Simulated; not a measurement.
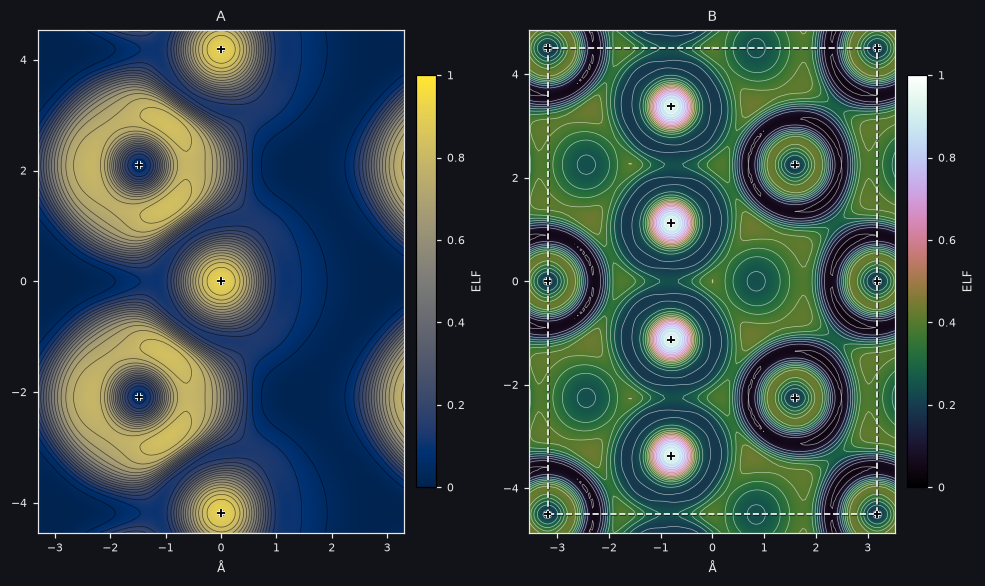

The electron localisation function of 2 systems, each on a plane through atoms (crosses mark nuclei in the plane).

Theory: DFT r2SCAN, scalar-relativistic, plane waves, PAW.

System 1: MnSe, the (101) plane of the conventional cell. Space group F-43m; spin-polarised.

```xyz
8
Lattice="5.9220 0.0000 0.0000 0.0000 0.0000 -5.9220 0.0000 5.9220 0.0000" Properties=species:S:1:pos:R:3 pbc="T T T"
Mn    2.9610    0.0000   -2.9610
Mn    0.0000    2.9610   -2.9610
Mn    0.0000    0.0000    0.0000
Mn    2.9610    2.9610    0.0000
Se    4.4415    1.4805   -4.4415
Se    1.4805    4.4415   -4.4415
Se    1.4805    1.4805   -1.4805
Se    4.4415    4.4415   -1.4805
```

System 2: MgCu$_{2}$, the (110) plane of the conventional cell. Space group Fd-3m; computed pressure about 50 GPa in this cell; computed without spin polarisation.

```
Mg Cu
1.0
     6.37354    0.00000    0.00000
     0.00000    6.37354    0.00000
     0.00000    0.00000    6.37354
Mg Cu
8 16
Cartesian
  3.1868 0.0000 0.0000
  0.0000 3.1868 0.0000
  0.0000 0.0000 3.1868
  3.1868 3.1868 3.1868
  4.7802 1.5934 1.5934
  1.5934 4.7802 1.5934
  1.5934 1.5934 4.7802
  4.7802 4.7802 4.7802
  0.7967 0.7967 0.7967
  3.9835 3.9835 0.7967
  3.9835 0.7967 3.9835
  0.7967 3.9835 3.9835
  0.7967 2.3901 2.3901
  3.9835 5.5768 2.3901
  3.9835 2.3901 5.5768
  0.7967 5.5768 5.5768
  2.3901 2.3901 0.7967
  5.5768 5.5768 0.7967
  5.5768 2.3901 3.9835
  2.3901 5.5768 3.9835
  2.3901 0.7967 2.3901
  5.5768 3.9835 2.3901
  5.5768 0.7967 5.5768
  2.3901 3.9835 5.5768
```

Match each panel to its system.

Panel A is system 1, MnSe: the plane holds Mn and Se. Mn–Se (2.56 Å): the ELF is about 0.55 at the midpoint. Panel B is system 2, MgCu$_{2}$: the plane holds Mg and Cu. Cu–Cu (2.25 Å): the ELF is about 0.25 at the midpoint: no shared electron pair shows on this line.

Time and hardware: of two timed runs behind this (inputs of 2 to 6 atoms), the shorter needed 2.1 min of wall time and the longer 5.1 min, on one thread of Arm Neoverse V1 or Intel Xeon at 2.5 GHz (Skylake/Cascade Lake). Of these: r2SCAN cell relaxation, 5.1 min. Launch command: `dft run input.yaml --threads 1 --pin off --max-ram 2560MiB --backend cpu --events-out ev --progress --plain --runs-dir out`. The hosts were shared with other jobs. The program was a development build.
